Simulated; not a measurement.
```
K Fe S
1.0
     3.64673    0.00000    0.00000
     0.00000    3.64673    0.00000
     0.00000    0.00000   12.65012
K Fe S
2 4 4
Direct
  0.00000 0.00000 0.00000
  0.50000 0.50000 0.50000
  0.00000 0.50000 0.25000
  0.50000 0.00000 0.75000
  0.50000 0.00000 0.25000
  0.00000 0.50000 0.75000
  0.50000 0.50000 0.15774
  0.00000 0.00000 0.65774
  0.00000 0.00000 0.34226
  0.50000 0.50000 0.84226
```

Space group I4/mmm; not relaxed (largest force 0.3 eV/Å); the calculation finds a residual pressure of about 3 GPa at this fixed cell; computed without spin polarisation. The cell comes from a database of computed structures, not from a measurement.

Level of theory: DFT PBE, scalar-relativistic, plane waves, PAW.

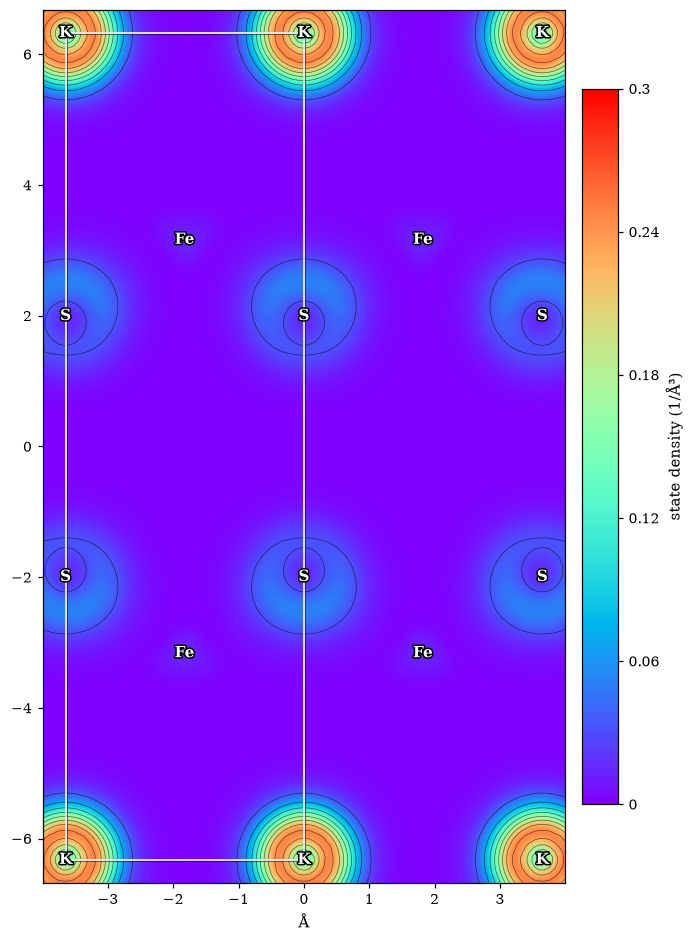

KFe2S2. Density of the Kohn–Sham states from −16.0 to −14.0 eV about the Fermi level (a separate group of bands (semicore or deep states)), scaled to one electron a cell: a map on the (100) plane of the conventional cell.

The plotted fields are those of the smooth pseudo-waves, so they aren't physical inside the PAW spheres.

Which atoms and orbitals make up these states?

Projected on a minimal set of atomic orbitals (Löwdin), they are K 3p (60 %) and S 3s (30 %).
In space (atomic cells sized by Bader volumes) the density divides as K about 60 %, S about 35 % and Fe little.
It nearly vanishes midway along the shortest Fe–Fe contact.
The group holds 10 electrons when full, in the cell of the calculation (5 atoms).

The run took 11 s on 2 threads of Intel(R) Xeon(R) Processor @ 2.50GHz (Skylake/Cascade Lake) (shared host), peak memory 0.47 GiB.
